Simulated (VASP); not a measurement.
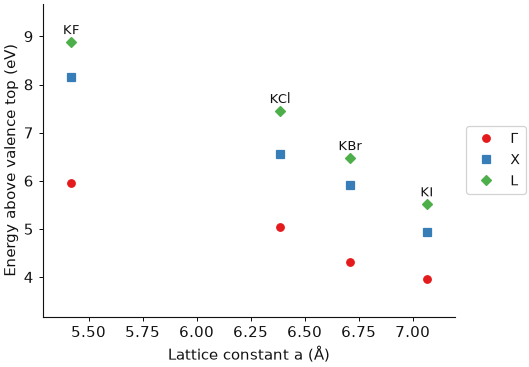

Lowest conduction level at each named k point, counted from the valence-band top at Γ, for four rocksalt crystals against the lattice constant, each in its database cell. All by VASP with PBE, without spin-orbit coupling, no moments; potentials: VASP PAW PBE potentials, release 64 (K_sv, F) (KF); VASP PAW PBE potentials, release 64 (K_sv, Cl) (KCl); VASP PAW PBE potentials, release 64 (K_sv, Br) (KBr); VASP PAW PBE potentials, release 64 (I, K_sv) (KI).

How does the value at Γ change from F to I?

KF 5.95, KCl 5.04, KBr 4.30 and KI 3.96 eV: it falls at each step to the heavier element.

With the valence top at Γ, which of these have their lowest conduction level there too?

KF, KCl, KBr and KI (direct among these points).

```csv
compound,a (Å),k mesh,Γ (eV),X (eV),L (eV)
KF,5.419,8×8×8,5.95,8.16,8.89
KCl,6.387,8×8×8,5.04,6.56,7.46
KBr,6.710,8×8×8,4.30,5.91,6.48
KI,7.066,10×10×10,3.96,4.93,5.52
```

LDA, GGA and most meta-GGA functionals understate gaps. Spin-orbit coupling is left out, which matters for I and Br. KF, KCl and KBr: the cell was derived from a database entry in an earlier step, so it needn't be the measured one. The cells aren't all at rest for this functional, so they lie at different pressures.

Wall time of the runs with 2 atoms in the input: PBE single point (2 runs), 10 s to 3.3 min each; PBE band structure (2 runs), 2.2 to 4.1 min each. They ran on one MPI rank of various AMD EPYC and Intel Xeon processors. Launch command: `mpirun -np 1 vasp_std > vasp.out`. Each time covers all that its run computed. The hosts were shared with other jobs.
